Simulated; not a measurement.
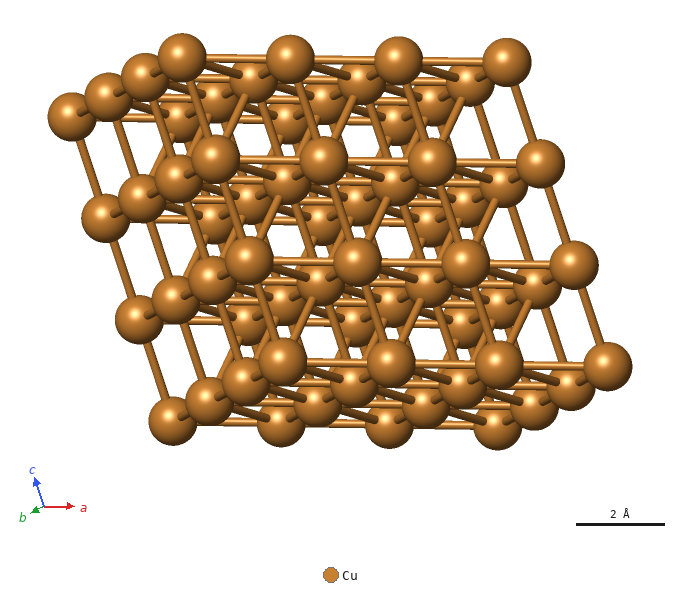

Figure 1. The structure as given in the input (ball-and-stick view of the cell of the calculation, repeated 3 × 3 × 3, seen at an oblique angle).

# Single-point calculation of Cu

Cu (Fmmm, 1 atom in the cell), computed with DFT, PBE, plane waves, PAW, no spin polarisation.

The structure derives from a Materials Project entry. Some settings of this run were made unusual or wrong on purpose.

### The input
```yaml
crystal:
  lattice:
    - [-1.4533972895, 1.4533972895, 1.3795566845]
    - [1.4533972895, -1.4533972895, 1.3795566845]
    - [1.4976631967, 1.4976631967, -1.3795566845]
  atoms:
    - { symbol: Cu, position: [0.0, 0.0, 0.0] }
basis:
  ecutwfc: 420
kpoints:
  mp_grid: { grid: [30, 30, 30] }
hamiltonian:
  xc: pbe
scf:
  occupations: { method: fermi_dirac, width: 2.0 }
  max_iter: 80
output:
  forces: true
  eigenvalues: true
  stress: true
```

Hardware: 1 thread of Intel Xeon (Sapphire Rapids), 64 GiB of memory available, shared host.

Command:
```bash
dft run input.yaml --threads 1 --pin off --max-ram 2560MiB --backend cpu --events-out ev --progress --plain --runs-dir out
```

### Log
```
band count auto-derived: 20 (N_el = 19.0; filled up to band 10; 14 by the electrons, moments and atoms)
Engine: dft, x86_64-unknown-linux-gnu
Pseudopotentials: kind: paw
Pseudopotential: Cu, paw, valence charge 19, recommended cutoff 420 eV (normal), Cu.paw
Functional definition: PBE
  parameter kappa = 0.804
  parameter beta = 0.06672455060314922
  exchange = pbe_x(kappa = kappa, mu = beta*pi^2/3)
  correlation = pbe_c(beta = beta)
Crystal: 1 atoms, lattice volume = 12.012 Å³
Basis set: ecut = 420 eV, 233 PW (Γ), exchange–correlation on 36×36×36 points (8 copies of the dense FFT grid, shifted against one another)
Bands: 20, of which v1, the nominal top of the filled ones, is band 10 counted from 1 (9 counted from 0)
Symmetry: 8 space group operations
Space group: Fmmm (ITA 69), of the structure as read, at distance tolerance 2.3e-5 Å
k-points: 3736 of 27000
Non-local potential: Cu, projectors of the file, l = 0: 3, l = 1: 2, l = 2: 3, l = 3: 1
PAW form: soft (Blöchl's): semilocal exchange-correlation on the pseudo side does not see the compensation charge
PAW one-centre angular grid: Cu, 590 points (default); XC on 64 Gauss nodes
Initial density: superposition of atomic densities (neutral atoms: chi_scale 0, normalization atom), corrected by the library's trained network
Initial wavefunctions: pseudopotential atomic-orbital guess
Functional: x = pbe(κ = 0.804, μ = 0.2195149727645171), c = pbe(β = 0.06672455060314922)
SCF iter   1: F=—  HF=-6628.981292 eV  |F-HF|=—  |Δ(HF+E_count)|=         —  Δρ=1.17e-1  dr2=1.00e0  ethr=1.77e-3  ⟨swp⟩=4.6  Hψ=322423  notcnv=0
preconditioner: auto → none  [metal: Δε(μ)=0.023 eV  Ē_g=30.117 eV  σ=2.000 eV  W_gap=0.00  n_scr=0 (ndim 8)  ℏωp=35.5 eV  f_vac=0.000  D(μ)=0.55/eV (n_scr^D=0)]
SCF iter   2: F=—  HF=-6628.795045 eV  |F-HF|=—  |Δ(HF+E_count)|=   1.86e-1  Δρ=2.40e-2  dr2=4.89e-2  ethr=1.77e-3  ⟨swp⟩=1.0  Hψ=104608  notcnv=0
SCF iter   3: F=—  HF=-6628.791117 eV  |F-HF|=—  |Δ(HF+E_count)|=   3.93e-3  Δρ=7.88e-3  dr2=4.86e-3  ethr=2.57e-4  ⟨swp⟩=1.0  Hψ=82208  notcnv=0
SCF iter   4: F=—  HF=-6628.791000 eV  |F-HF|=—  |Δ(HF+E_count)|=   1.17e-4  Δρ=1.87e-4  dr2=5.66e-7  ethr=2.56e-5  ⟨swp⟩=1.0  Hψ=74720  notcnv=0
SCF iter   5: F=—  HF=-6628.791007 eV  |F-HF|=—  |Δ(HF+E_count)|=   7.10e-6  Δρ=2.60e-5  dr2=6.59e-8  ethr=2.98e-9  ⟨swp⟩=2.0  Hψ=124399  notcnv=0
SCF iter   6: F=-6628.791007 eV  HF=-6628.791007 eV  |F-HF|=1.09e-10  |Δ(HF+E_count)|=   1.64e-8  Δρ=1.35e-6  dr2=1.01e-10  ethr=3.47e-10  ⟨swp⟩=3.9  Hψ=293813  notcnv=0
SCF 1 converged in 6 iterations: F = -6628.791007 eV  dr2 = 1.01e-10
  greatest PAW one-centre occupation: 1.000 electrons in one spin orbital (limit 2), on the Cu atom at site 0 (counted from 0), in its partial waves of l = 0
SCF converged after 6 iterations
Free energy (F): -6628.791007 eV
Harris-Foulkes:  -6628.791007 eV  (|F-HF|=1.09e-10)
Internal energy: -6621.297179 eV  (E = F + TS)
E sigma→0 (E₀):  -6625.044093 eV
Entropy (-TS):   -7.493828 eV (-7493.828 meV/atom)
Fermi energy:    18.241861 eV
--- Per-component energies (eV) ---
  E_band       = -380.202567
  E_kinetic    = 297.867574
  E_local      = -4045.979723  (includes V_loc(G=0)·N_el)
  E_nonlocal   = 376.856777
  E_hartree    = 1767.009114
  E_xc         = -90.258756
  E_vxc        = -116.504808  (∫ρ·V_xc dr)
  E_paw        = -1649.368106  (= ΣΔE_a)
  E_vpaw       = -426.460329  (= ΣTr[D̂ρ^β])
  E_aug_tail   = 0.000287  (compensation charges beyond the density's cutoff)
  E_ewald      = -3277.424345
  E_smearing   = -7.493828  (= −TS)
  E_closure    = 0.000000  (closes the sum)
  Σ components = -6628.791007   (vs F -6628.791007, Δ=0.00e0)
--- Forces (eV/Å), atoms counted from 1 ---
  atom   1  Cu    -0.00000000     0.00000000     0.00000000
  max |Σ_I F_I| component: 3.08e-33 eV/Å
--- Stress (GPa, compression-positive) ---
       39.191220      -3.116130       0.000000
       -3.116130      39.191220       0.000000
        0.000000       0.000000      38.362638
  P = ⅓ Tr σ = 38.9150 GPa (389.150 kbar)
--- Band table (eV; the first three rows and the last of 3736) ---
  k-point 0: bands = ["-97.3641", "-54.6352", "-54.6349", "-54.6336", "7.0923", "12.2629", "12.4261", "12.6028", "13.2211", "13.4678", "39.7169", "41.2262", "42.4766", "43.3474", "43.7753", "44.1228", "44.9351", "45.0284", "45.7490", "46.3212"]
  k-point 1: bands = ["-97.3639", "-54.6362", "-54.6348", "-54.6339", "7.1315", "12.2633", "12.4206", "12.6161", "13.2156", "13.4672", "38.9375", "41.2018", "42.3429", "43.3562", "43.6772", "44.3559", "44.4218", "45.1127", "46.3284", "46.5286"]
  k-point 2: bands = ["-97.3636", "-54.6391", "-54.6348", "-54.6348", "7.2485", "12.2642", "12.4046", "12.6558", "13.2002", "13.4653", "37.4028", "41.0611", "42.0080", "43.0620", "43.0908", "43.3213", "45.4095", "46.0719", "47.0839", "47.4105"]
  k-point 3735: bands = ["-97.3404", "-54.7260", "-54.7031", "-54.7003", "11.0861", "11.1239", "13.7906", "13.9128", "13.9156", "23.4880", "23.7001", "26.1263", "28.9531", "29.5223", "32.4657", "55.0021", "59.9557", "61.2883", "61.6370", "61.9139"]
```

### Outcome

| quantity | value |
| --- | --- |
| outcome | converged |
| space group (tolerance 0.01 Å) | Fmmm (69) |
| electrons treated | 19 |
| free energy | −6628.7910 eV |
| Fermi energy | 18.242 eV |
| gap on the k-point mesh | none (metallic) |
| pressure | 38.92 GPa |
| largest force (length of the vector) | under 0.001 eV/Å |
| wall time | 30 s |
| peak memory | 1.2 GiB |

### Diagnosis

The input was spoiled on purpose: a smearing of electronvolts (`scf.occupations`). So wide a smearing fills empty bands and washes out gaps and moments. The program still converged; that alone doesn't make its numbers results for the intended system.
